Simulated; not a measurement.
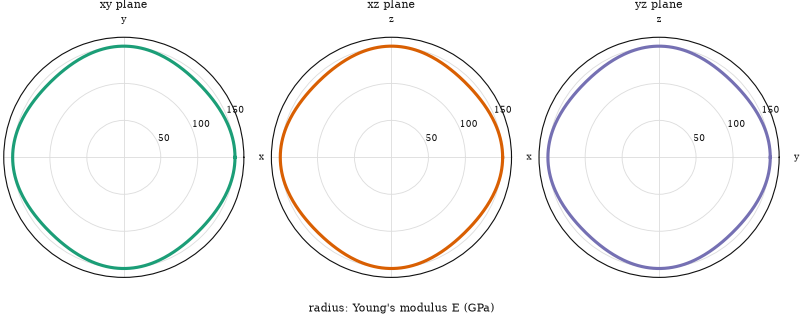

The plot gives the computed Young's modulus as a function of direction in the xy, xz and yz planes.

How it was computed, with an electronic-structure code: all-electron LAPW DFT, no spin polarisation; elastic constants in Voigt order on the axes of the given cell. Level: LDA.

### For which of these solids was it computed?
A. ZnSe, F-43m (No. 216), 22.8 Å³/atom
B. KBr, Fm-3m (No. 225), 35.9 Å³/atom
C. SrO, Fm-3m (No. 225), 16.9 Å³/atom

C, SrO: E along x, y, z: 150, 150, 150 GPa. The others give: ZnSe, E along x, y, z: 53.7, 53.7, 53.7 GPa; KBr, E along x, y, z: 27.1, 27.1, 27.1 GPa.

For SrO, limits of the calculation: cell stressed by over 3 GPa.

For ZnSe, limits of the calculation: cell stressed by over 3 GPa.

Run times: 3 timed runs behind this (LDA elastic-constant; inputs of 2 atoms) took 12 s to 2.1 min of wall time each, on one thread of various Arm Neoverse and Intel Xeon processors. The hosts were shared, so the times are rough. The program was a development build.
